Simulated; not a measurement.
**WO2: tests of the settings**

This session on WO2 sets out to test the k-point mesh shifted by half a step.

Computed with an electronic-structure code (DFT PBEsol, scalar-relativistic, plane waves, PAW, unless a step's input says otherwise).

## Step 1: The starting structure

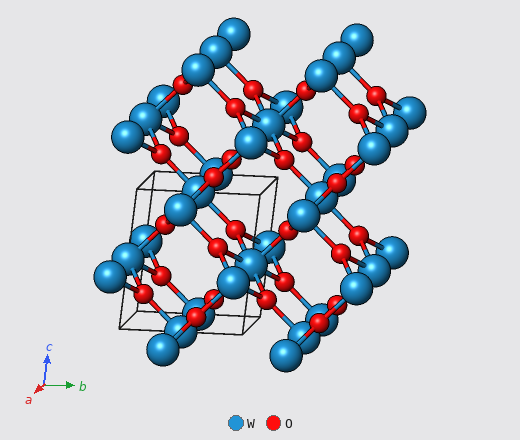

Start, viewed slightly off an axis; tungsten blue, oxygen red. 2×2×2 cells are drawn. Atoms on the faces are drawn again on the opposite ones.

Cell or atoms stand a little off a more symmetric structure (P4_2/mnm at a tolerance of 0.3 Å), so results at this geometry aren't those of that ideal crystal.

Structure file:

```
W O
1.0
     3.21256    0.00000    0.00000
     0.00000    4.83701    0.00000
    -3.17788    0.00000    4.80445
W O
2 4
Direct
  0.00000 0.50000 0.00000
  0.00000 0.00000 0.50000
  0.70766 0.69774 0.20405
  0.29234 0.19774 0.29595
  0.29234 0.30226 0.79595
  0.70766 0.80226 0.70405
```

The structure comes from the Materials Project (structure only); it is used as listed.

## Step 2: The base input

Contents of input.yaml:

```yaml
crystal:
  lattice:
    - [3.2125574343, 0.0, 0.0]
    - [0.0, 4.837014, 0.0]
    - [-3.1778773065, 0.0, 4.8044465663]
  atoms:
    - { symbol: W, position: [0.0, 0.5, 0.0] }
    - { symbol: W, position: [0.0, 0.0, 0.5] }
    - { symbol: O, position: [0.707661, 0.697736, 0.2040495] }
    - { symbol: O, position: [0.292339, 0.197736, 0.2959505] }
    - { symbol: O, position: [0.292339, 0.302264, 0.7959505] }
    - { symbol: O, position: [0.707661, 0.802264, 0.7040495] }
basis:
  ecutwfc: 420
kpoints:
  mp_grid: { grid: [14, 8, 8] }
hamiltonian:
  xc: pbesol
scf:
  occupations: { method: gaussian, width: 0.1 }
output:
  forces: true
  stress: true
  eigenvalues: true
  populations: true
```

It was run beforehand and gave: -3792.6533 eV/atom at zero smearing, pressure -25.82 GPa, largest force 0.237 eV/Å, no gap on the mesh, in 7 SCF cycles and 64 s.

## Step 3: K-point mesh shifted by half a step set to 10×6×6

input.yaml: that of step 2 with these lines changed.

```diff
@@ -15,3 +15,3 @@
 kpoints:
-  mp_grid: { grid: [14, 8, 8] }
+  mp_grid: { grid: [10, 6, 6], shift: [0.5, 0.5, 0.5] }
 hamiltonian:
@@ -24,2 +24 @@
   eigenvalues: true
-  populations: true
```

Command:

```bash
> dft run input.yaml --threads 1 --pin off --max-ram 2560MiB --backend cpu --events-out ev --progress --plain --runs-dir out
```

What it wrote, shortened:

```text
Warning: RAYON_NUM_THREADS=1 ignored (pool sized by the plan → 1); use --threads N
[...]
Pseudopotentials: kind: paw
Pseudopotential: W, paw, valence charge 14, recommended cutoff 420 eV (normal), W.paw
Pseudopotential: O, paw, valence charge 6, recommended cutoff 420 eV (normal), O.paw
Functional definition: PBEsol
[...]
Crystal: 6 atoms, lattice volume = 74.657 Å³
Basis set: ecut = 420 eV, 1459 PW (Γ), exchange–correlation on 48×72×80 points (8 copies of the dense FFT grid, shifted against one another)
Bands: 32, of which v1, the nominal top of the filled ones, is band 26 counted from 1 (25 counted from 0)
Symmetry: 4 space group operations
Space group: P21/c (ITA 14), of the structure as read, at distance tolerance 4.2e-5 Å
k-points: 90 of 360
[...]
SCF iter   1: F=—  HF=-22756.009909 eV  |F-HF|=—  |Δ(HF+E_count)|=         —  Δρ=2.32e-2  dr2=3.42e-1  ethr=1.77e-3  ⟨swp⟩=5.4  Hψ=12073  notcnv=0
[...]
SCF iter   7: F=-22755.936102 eV  HF=-22755.936102 eV  |F-HF|=1.14e-9  |Δ(HF+E_count)|=   6.06e-9  Δρ=3.77e-6  dr2=6.94e-9  ethr=1.92e-10  ⟨swp⟩=7.7  Hψ=11356  notcnv=0
[...]
SCF converged after 7 iterations
Free energy (F): -22755.936102 eV
[...]
E sigma→0 (E₀):  -22755.925170 eV
Entropy (-TS):   -0.021865 eV (-3.644 meV/atom)
Fermi energy:    12.552356 eV
[...]
--- Forces (eV/Å), atoms counted from 1 ---
  atom   1  W      0.00000000     0.00000000     0.00000000
  atom   2  W      0.00000000     0.00000000     0.00000000
  atom   3  O     -0.09255949     0.19773850     0.12630951
  atom   4  O      0.09255949     0.19773850    -0.12630951
  atom   5  O      0.09255949    -0.19773850    -0.12630951
  atom   6  O     -0.09255949    -0.19773850     0.12630951
[...]
--- Stress (GPa, compression-positive) ---
      -41.687631       0.000000      -1.039937
        0.000000     -18.055714       0.000000
       -1.039936       0.000000     -17.792439
  P = ⅓ Tr σ = -25.8453 GPa (-258.453 kbar)
--- Band table (eV; the first three rows and the last of 90) ---
[...]
```

It took 11 s on 1 thread of Intel Xeon at 2.70GHz, shared host; peak memory 0.46 GiB.

Read-out: -3792.6542 eV/atom at zero smearing, pressure -25.85 GPa, largest force 0.252 eV/Å and no gap on the mesh.

## Step 4: K-point mesh shifted by half a step set to 12×6×6

input.yaml: that of step 3 with these lines changed.

```diff
@@ -15,3 +15,3 @@
 kpoints:
-  mp_grid: { grid: [10, 6, 6], shift: [0.5, 0.5, 0.5] }
+  mp_grid: { grid: [12, 6, 6], shift: [0.5, 0.5, 0.5] }
 hamiltonian:
```

Command:

```bash
> dft run input.yaml --threads 1 --pin off --max-ram 2560MiB --backend cpu --events-out ev --progress --plain --runs-dir out
```

What it wrote, shortened:

```text
Warning: RAYON_NUM_THREADS=1 ignored (pool sized by the plan → 1); use --threads N
[...]
[... 4 set-up lines as earlier in the session ...]
[...]
Crystal: 6 atoms, lattice volume = 74.657 Å³
Basis set: ecut = 420 eV, 1459 PW (Γ), exchange–correlation on 48×72×80 points (8 copies of the dense FFT grid, shifted against one another)
Bands: 32, of which v1, the nominal top of the filled ones, is band 26 counted from 1 (25 counted from 0)
[... 2 set-up lines as earlier in the session ...]
k-points: 108 of 432
[...]
SCF iter   1: F=—  HF=-22756.006426 eV  |F-HF|=—  |Δ(HF+E_count)|=         —  Δρ=2.33e-2  dr2=3.42e-1  ethr=1.77e-3  ⟨swp⟩=5.4  Hψ=14489  notcnv=0
[...]
SCF iter   7: F=-22755.932529 eV  HF=-22755.932529 eV  |F-HF|=6.71e-9  |Δ(HF+E_count)|=   1.05e-7  Δρ=5.00e-6  dr2=9.79e-9  ethr=1.92e-10  ⟨swp⟩=8.1  Hψ=14595  notcnv=0
[...]
SCF converged after 7 iterations
Free energy (F): -22755.932529 eV
[...]
E sigma→0 (E₀):  -22755.918502 eV
Entropy (-TS):   -0.028055 eV (-4.676 meV/atom)
Fermi energy:    12.563712 eV
[...]
--- Forces (eV/Å), atoms counted from 1 ---
  atom   1  W      0.00000000     0.00000000    -0.00000000
  atom   2  W      0.00000000     0.00000000     0.00000000
  atom   3  O     -0.08939257     0.18269043     0.11140355
  atom   4  O      0.08939257     0.18269043    -0.11140355
  atom   5  O      0.08939257    -0.18269043    -0.11140355
  atom   6  O     -0.08939257    -0.18269043     0.11140355
[...]
--- Stress (GPa, compression-positive) ---
      -41.606469       0.000000      -1.035246
        0.000000     -18.045291       0.000000
       -1.035245       0.000000     -17.814025
  P = ⅓ Tr σ = -25.8219 GPa (-258.219 kbar)
--- Band table (eV; the first three rows and the last of 108) ---
[...]
```

It took 22 s on 1 thread of Intel Xeon at 2.70GHz, shared host; peak memory 0.49 GiB.

Read-out: -3792.6531 eV/atom at zero smearing, pressure -25.82 GPa, largest force 0.232 eV/Å and no gap on the mesh.

## Step 5: K-point mesh shifted by half a step: 12×8×8

input.yaml: that of step 4 with these lines changed.

```diff
@@ -15,3 +15,3 @@
 kpoints:
-  mp_grid: { grid: [12, 6, 6], shift: [0.5, 0.5, 0.5] }
+  mp_grid: { grid: [12, 8, 8], shift: [0.5, 0.5, 0.5] }
 hamiltonian:
```

Command:

```bash
> dft run input.yaml --threads 1 --pin off --max-ram 2560MiB --backend cpu --events-out ev --progress --plain --runs-dir out
```

What it wrote, shortened:

```text
Warning: RAYON_NUM_THREADS=1 ignored (pool sized by the plan → 1); use --threads N
[...]
[... 4 set-up lines as earlier in the session ...]
[...]
Crystal: 6 atoms, lattice volume = 74.657 Å³
Basis set: ecut = 420 eV, 1459 PW (Γ), exchange–correlation on 48×72×80 points (8 copies of the dense FFT grid, shifted against one another)
Bands: 32, of which v1, the nominal top of the filled ones, is band 26 counted from 1 (25 counted from 0)
[... 2 set-up lines as earlier in the session ...]
k-points: 192 of 768
[...]
SCF iter   1: F=—  HF=-22756.005165 eV  |F-HF|=—  |Δ(HF+E_count)|=         —  Δρ=2.33e-2  dr2=3.40e-1  ethr=1.77e-3  ⟨swp⟩=5.5  Hψ=25763  notcnv=0
[...]
SCF iter   7: F=-22755.931559 eV  HF=-22755.931559 eV  |F-HF|=4.90e-9  |Δ(HF+E_count)|=   1.29e-7  Δρ=6.31e-6  dr2=1.56e-8  ethr=1.92e-10  ⟨swp⟩=8.1  Hψ=26482  notcnv=0
[...]
SCF converged after 7 iterations
Free energy (F): -22755.931559 eV
[...]
E sigma→0 (E₀):  -22755.916853 eV
Entropy (-TS):   -0.029413 eV (-4.902 meV/atom)
Fermi energy:    12.560928 eV
[...]
--- Forces (eV/Å), atoms counted from 1 ---
  atom   1  W     -0.00000000     0.00000000     0.00000000
  atom   2  W      0.00000000     0.00000000    -0.00000000
  atom   3  O     -0.08946352     0.18115039     0.11217962
  atom   4  O      0.08946352     0.18115039    -0.11217962
  atom   5  O      0.08946352    -0.18115039    -0.11217962
  atom   6  O     -0.08946352    -0.18115039     0.11217962
[...]
--- Stress (GPa, compression-positive) ---
      -41.617788       0.000000      -1.011448
        0.000000     -18.011026       0.000000
       -1.011446       0.000000     -17.825673
  P = ⅓ Tr σ = -25.8182 GPa (-258.182 kbar)
--- Band table (eV; the first three rows and the last of 192) ---
[...]
```

Run time: 22 s. Hardware: 1 thread of Intel Xeon at 2.70GHz, shared host; peak memory 0.6 GiB.

This run gives -3792.6528 eV/atom at zero smearing, pressure -25.82 GPa, largest force 0.231 eV/Å and no gap on the mesh.

## Step 6: What the k-point mesh shifted by half a step changes

ΔE: energy per atom at zero smearing, less that of the base run (14×8×8 mesh through Γ, Gaussian smearing of 0.1 eV). Pressure is positive in compression.

```
shifted mesh  ΔE (meV/atom)  pressure (GPa)  largest change of a force component (eV/Å)  irreducible points  SCF cycles  CPU time
      10×6×6          -0.91          -25.85                                       0.011                  90           7      11 s
      12×6×6           0.21          -25.82                                       0.004                 108           7      23 s
      12×8×8           0.48          -25.82                                       0.005                 192           7      22 s
```

CPU times come from a shared host, so they are rough.

## Step 7: What came out

| quantity | value |
| --- | --- |
| largest energy shift, k-point mesh shifted by half a step | -0.91 meV/atom at 10×6×6 |

In words: The densest shifted mesh lands 0.48 meV/atom from the base run. The listed cell is far from this method's equilibrium (-25.8 GPa, forces up to 0.24 eV/Å), so its values are not those of the relaxed crystal. The runs treat W without spin-orbit coupling. Spin polarisation is off in the runs that give these values; a magnetic solution could lie lower.
